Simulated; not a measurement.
# Phonon calculation of C

System: C (2 atoms in the cell).
Method: DFT PBEsol, scalar-relativistic, plane waves, PAW, no spin polarisation.

The structure derives from a Materials Project entry. It belongs to a series of runs on one base structure; here: phonons at rest. Figures and captions count atoms from 1; the log counts them from 0 in places.

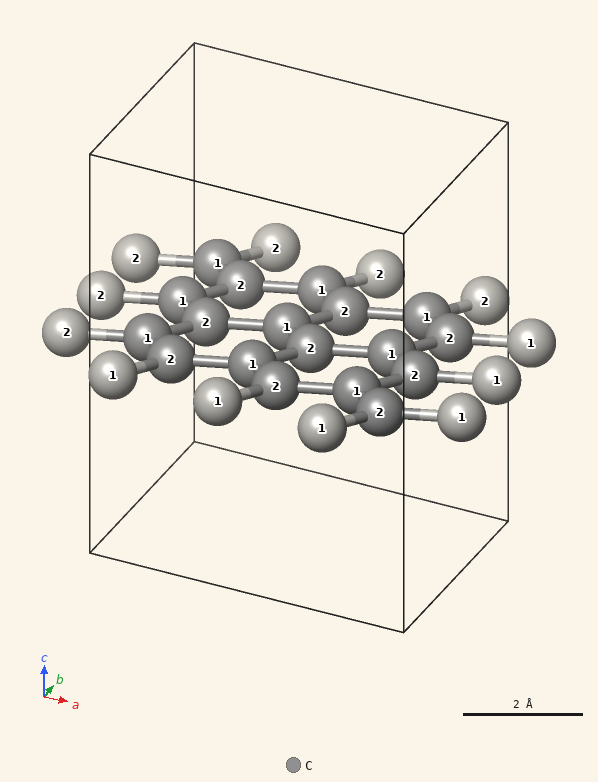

*The structure as given in the input (ball-and-stick view of the 3 × 3 repeat of the cell, with the vacuum cut short, seen slightly off an axis; neighbours outside the cell are drawn fainter; atoms are numbered from 1 in the order of the input).*

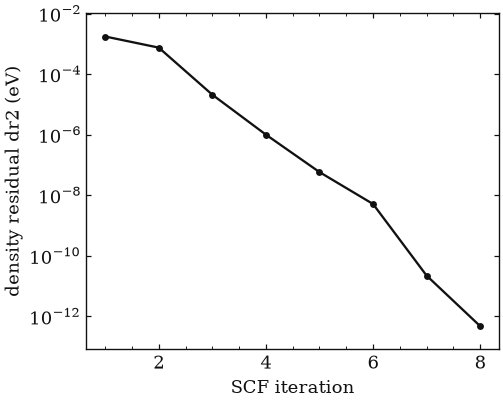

*Convergence of the self-consistent field: density residual dr2 against the SCF iteration.*

The residual falls at every step.

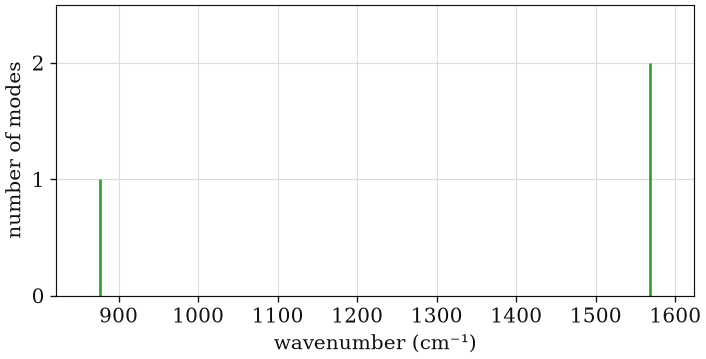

*Optical phonons at the zone centre (no LO–TO term); neighbouring modes closer than 3 cm⁻¹ are counted in one stick.*

3 modes from 877 to 1568 cm⁻¹, none imaginary.

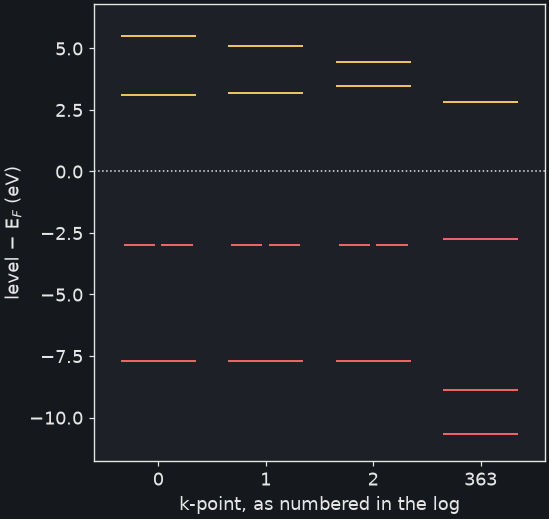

*Kohn–Sham levels near the Fermi level (dotted) at the few k-points that the log prints; levels within 0.02 eV of each other stand side by side.*

The system is metallic on the full mesh.

These pictures come from the run below.

### Input
```yaml
crystal:
  lattice:
    - [2.4588140218, 0.0, 0.0]
    - [-1.2294070109, 2.1293954061, 0.0]
    - [0.0, 0.0, 8.5228814217]
  atoms:
    - { symbol: C, position: [0.3333333333, 0.6666666667, 0.0] }
    - { symbol: C, position: [0.6666666667, 0.3333333333, 0.0] }
basis:
  ecutwfc: 420
kpoints:
  mp_grid: { grid: [18, 18, 6] }
hamiltonian:
  xc: pbesol
scf:
  occupations: { method: fermi_dirac, width: 0.15 }
output:
  eigenvalues: true
phonons:
  method: dfpt
  eigenvectors: true
```

Launched with:
```bash
dft run input.yaml --threads 1 --pin off --max-ram 3072MiB --backend cpu --events-out ev --progress --plain --runs-dir out
```

### Log
```
zone centre: on kpoints.mp_grid the ground state, and the responses unless they are solved on pairs of k-points, stand on 364 of the mesh's 1944 k-points, reduced under 4 symmetry operations, with k and −k counted as one. Each operation leaves every solved displacement unchanged or reverses it
Engine: dft, x86_64-unknown-linux-gnu
Pseudopotentials: kind: paw
Pseudopotential: C, paw, valence charge 4, recommended cutoff 420 eV (normal), C.paw
Functional definition: PBEsol
  exchange = pbesol_x
  correlation = pbesol_c
Crystal: 2 atoms, lattice volume = 44.624 Å³
Basis set: ecut = 420 eV, 839 PW (Γ), exchange–correlation on 36×36×120 points (8 copies of the dense FFT grid, shifted against one another)
Bands: 8, of which v1, the nominal top of the filled ones, is band 4 counted from 1 (3 counted from 0)
Symmetry: 24 space group operations
k-points: 364 of 1944 (irreducible under 4 space group operations, time reversal used)
Non-local potential: C, projectors of the file, l = 0: 2, l = 1: 2, l = 2: 1
PAW form: soft (Blöchl's): semilocal exchange-correlation on the pseudo side does not see the compensation charge
PAW frozen core: C, regenerated for the run's functional, and the local potential with it (the file was generated under x = pbe(κ = 0.804, μ = 0.2195149727645171), c = pbe(β = 0.06672455060314922))
PAW one-centre angular grid: C, 110 points (default); XC on 64 Gauss nodes
Initial density: superposition of atomic densities (neutral atoms: chi_scale 0, normalization atom), corrected by the library's trained network
Initial wavefunctions: pseudopotential atomic-orbital guess
Functional: x = pbesol(κ = 0.804, μ = 0.12345679012345678), c = pbesol(β = 0.046)
SCF iter   1: F=—  HF=-493.373712 eV  |F-HF|=—  |Δ(HF+E_count)|=         —  Δρ=2.72e-3  dr2=1.74e-3  ethr=1.77e-3  ⟨swp⟩=5.8  Hψ=21615  notcnv=0
preconditioner: auto → none  [metal: Δε(μ)=0.911 eV  Ē_g=16.851 eV  σ=0.150 eV  W_gap=0.50  n_scr=4 (ndim 8)  ℏωp=15.7 eV  f_vac=0.571  D(μ)=0.04/eV (n_scr^D=0)  sad-step TF]
SCF iter   2: F=—  HF=-493.374663 eV  |F-HF|=—  |Δ(HF+E_count)|=   9.51e-4  Δρ=1.55e-3  dr2=7.47e-4  ethr=2.17e-5  ⟨swp⟩=1.9  Hψ=6305  notcnv=0
SCF iter   3: F=—  HF=-493.374928 eV  |F-HF|=—  |Δ(HF+E_count)|=   2.65e-4  Δρ=2.39e-4  dr2=2.08e-5  ethr=9.34e-6  ⟨swp⟩=2.8  Hψ=5122  notcnv=0
SCF iter   4: F=—  HF=-493.374949 eV  |F-HF|=—  |Δ(HF+E_count)|=   2.15e-5  Δρ=5.41e-5  dr2=1.00e-6  ethr=2.60e-7  ⟨swp⟩=2.8  Hψ=4332  notcnv=0
SCF iter   5: F=—  HF=-493.374967 eV  |F-HF|=—  |Δ(HF+E_count)|=   1.72e-5  Δρ=1.18e-5  dr2=5.80e-8  ethr=1.25e-8  ⟨swp⟩=2.0  Hψ=3317  notcnv=0
SCF iter   6: F=—  HF=-493.374973 eV  |F-HF|=—  |Δ(HF+E_count)|=   6.62e-6  Δρ=5.09e-6  dr2=5.12e-9  ethr=7.25e-10  ⟨swp⟩=2.9  Hψ=4247  notcnv=0
SCF iter   7: F=—  HF=-493.374973 eV  |F-HF|=—  |Δ(HF+E_count)|=   9.18e-8  Δρ=2.37e-7  dr2=2.21e-11  ethr=6.40e-11  ⟨swp⟩=2.8  Hψ=4391  notcnv=0
SCF iter   8: F=-493.374973 eV  HF=-493.374973 eV  |F-HF|=7.62e-12  |Δ(HF+E_count)|=  8.20e-11  Δρ=2.55e-8  dr2=4.74e-13  ethr=1.00e-12  ⟨swp⟩=8.6  Hψ=17695  notcnv=0
SCF 1 converged in 8 iterations: F = -493.374973 eV  dr2 = 4.74e-13
  greatest PAW one-centre occupation: 0.672 electrons in one spin orbital (limit 2), on the C atom at site 1 (counted from 0), in its partial waves of l = 0
DFPT response loops at Γ: preconditioner auto → none (partly filled bands, converged f_vac=0.571); β = 0.50; Broyden in place of MSR1
SCF converged after 8 iterations
Free energy (F): -493.374973 eV
Harris-Foulkes:  -493.374973 eV  (|F-HF|=7.62e-12)
Internal energy: -493.371972 eV  (E = F + TS)
E sigma→0 (E₀):  -493.373473 eV
Entropy (-TS):   -0.003001 eV (-1.501 meV/atom)
Fermi energy:    0.149723 eV
--- Per-component energies (eV) ---
  E_band       = -72.081369
  E_kinetic    = 181.650572
  E_local      = -1203.487739  (includes V_loc(G=0)·N_el)
  E_nonlocal   = 54.835146
  E_hartree    = 513.526071
  E_xc         = -95.139260
  E_vxc        = -118.221899  (∫ρ·V_xc dr)
  E_paw        = -190.966693  (= ΣΔE_a)
  E_vpaw       = -13.909588  (= ΣTr[D̂ρ^β])
  E_aug_tail   = 0.000016  (compensation charges beyond the density's cutoff)
  E_ewald      = 246.167714
  E_core_change = 0.042201  (= ΣΔE_core)
  E_smearing   = -0.003001  (= −TS)
  E_closure    = 0.000000  (closes the sum)
  Σ components = -493.374973   (vs F -493.374973, Δ=0.00e0)
--- Band table (eV; the first three rows and the last of 364) ---
  k-point 0: bands = ["-19.4022", "-7.5580", "-2.8536", "-2.8536", "3.2612", "5.6320", "7.1808", "8.5031"]
  k-point 1: bands = ["-19.4022", "-7.5581", "-2.8536", "-2.8536", "3.3480", "5.2311", "7.6963", "8.5032"]
  k-point 2: bands = ["-19.4021", "-7.5583", "-2.8536", "-2.8536", "3.6055", "4.5905", "8.5038", "8.5038"]
  k-point 363: bands = ["-15.0750", "-10.5055", "-8.7111", "-2.6103", "2.9521", "9.8829", "9.9419", "11.8023"]
--- Phonons (Γ-DFPT): 2 representative perturbations + reference, on 364 of 1944 k-points (Σ response iterations 8) ---
  k mesh reduced under 4 symmetry operations, with k and −k counted as one. Each operation leaves every solved displacement unchanged or reverses it
  ASR residual: 1.270e-4 → 0.000e0 eV/Å²; symmetrization residual: 1.563e-13 eV/Å²
  ASR residual per site (eV/Å²): 1.27e-4 1.27e-4
  Γ frequencies (cm⁻¹): 0.00 0.00 0.00 877.01 1568.49 1568.49
  non-analytic LO–TO correction: not included (Born effective charges unavailable; polar crystals: no LO–TO splitting at Γ)
```

### Results in brief

```csv
quantity,value
outcome,converged
space group (tolerance 0.01 Å),P6/mmm (191)
electrons treated,8
free energy,−493.3750 eV
Fermi energy,0.150 eV
gap on the k-point mesh,none (metallic)
hardware,"1 thread of Intel Xeon @ 2.50GHz (Skylake/Cascade Lake), 64 GiB of memory available, shared host"
wall time,37 s
peak memory,0.66 GiB
```

### Notes

Results are sensitive to the k-point mesh.
